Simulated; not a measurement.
Consider Mo13S25O (cell with a defect).

```xyz
39
Lattice="1.5926 6.4364 7.4383 -6.3704 -1.8390 7.4383 4.7778 -4.5974 7.4383" Properties=species:S:1:pos:R:3 pbc="T T T"
Mo   -3.1815   -1.8378    7.4665
Mo   -0.0032    0.0073    0.0303
Mo    0.0154   -1.8346    7.4519
Mo   -0.0049   -3.6682   14.8902
Mo   -1.5802    0.9237    7.4686
Mo   -1.6538   -0.9540   14.8460
Mo   -3.1846    1.8284   14.8902
Mo    3.1904   -1.7636    7.4076
Mo    1.6597    0.8822    7.4077
Mo    1.5847   -0.9122   14.9130
Mo    0.0042    3.6661    7.4746
Mo    0.0019    1.8311   14.9070
Mo    3.1999    1.8472   14.9130
O     3.1889    0.0012    8.4918
S     0.0626    0.0047    9.0067
S    -0.0596   -1.8307   16.4480
S     1.6218    2.7013    9.0096
S    -1.6153    0.8679   16.4450
S     0.0106    5.5137    9.0373
S     1.6340   -2.7060    9.0096
S    -1.5961    2.7559    9.0372
S     1.5967    0.9288   16.4756
S    -4.7775   -2.7648    9.0230
S    -1.5807   -2.7565    9.0231
S     4.7489   -2.7080    9.0066
S    -3.1863    0.0079    9.0231
S    -3.1815   -1.8378   13.1874
S     0.0074    0.0108    5.8909
S     0.0009   -1.8224   13.3308
S     1.5844    2.7496    5.8925
S    -1.5824    0.9126   13.3290
S     4.7811    0.9117   13.3528
S     1.6109   -2.7625    5.8924
S     3.1813   -1.8330   13.3527
S     1.6042    0.9248   13.3527
S    -3.1867    3.6837   13.3422
S     0.0024    3.6722   13.3422
S    -1.5991   -4.5978   13.3291
S    -3.1749    0.0035    5.9038
```

Computed without spin polarisation.

These are results of DFT PBE, scalar-relativistic, plane waves, PAW, not measurements.

> Predict the valence pseudo-density and electron localisation function between the atoms.

Mo–S (2.42 Å): the density is about 0.59 e/Å³ at the midpoint; the ELF peaks at about 0.85 in the valence shell of S, 0.8 Å from its nucleus, and is about 0.45 at the midpoint.

> Does the calculation make it a metal, or give it a gap?

It is gapped, with a Kohn–Sham gap of 1.7 eV at the computed k-points, an upper bound to the gap of this method.

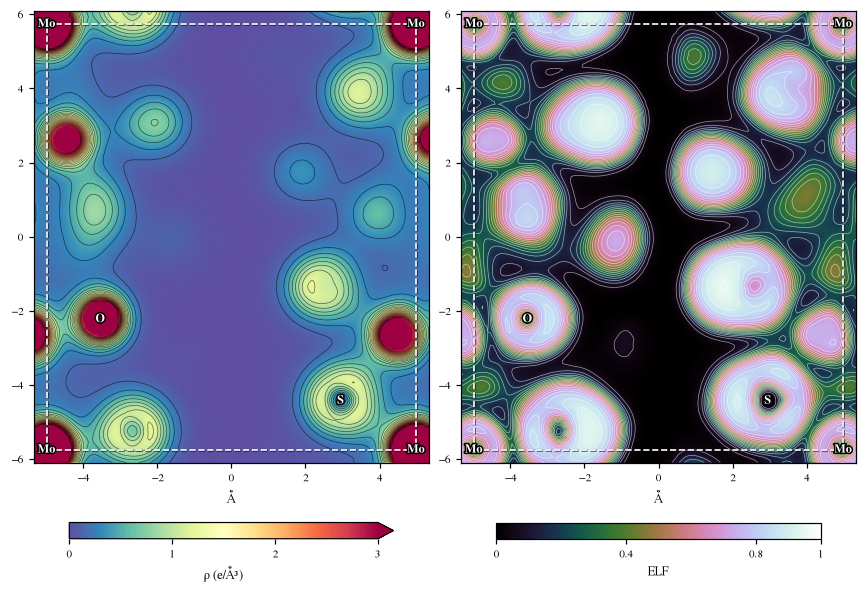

Computed valence pseudo-density and electron localisation function on the (011) plane of the calculation cell, in this order. Atoms just off the plane (Mo, 0.5 Å away and S, 0.3 Å away) can leave unmarked features too.

Timing: the PBE relaxation behind this (39 atoms in its input) took 4.3 min of wall time on 4 threads of Arm Neoverse V1, with a peak memory of 3.3 GiB. Launch command: `dft run input.yaml --threads 4 --pin off --max-ram 10240MiB --backend cpu --events-out ev --progress --plain --runs-dir out`. The host was shared, and the program was a development build.
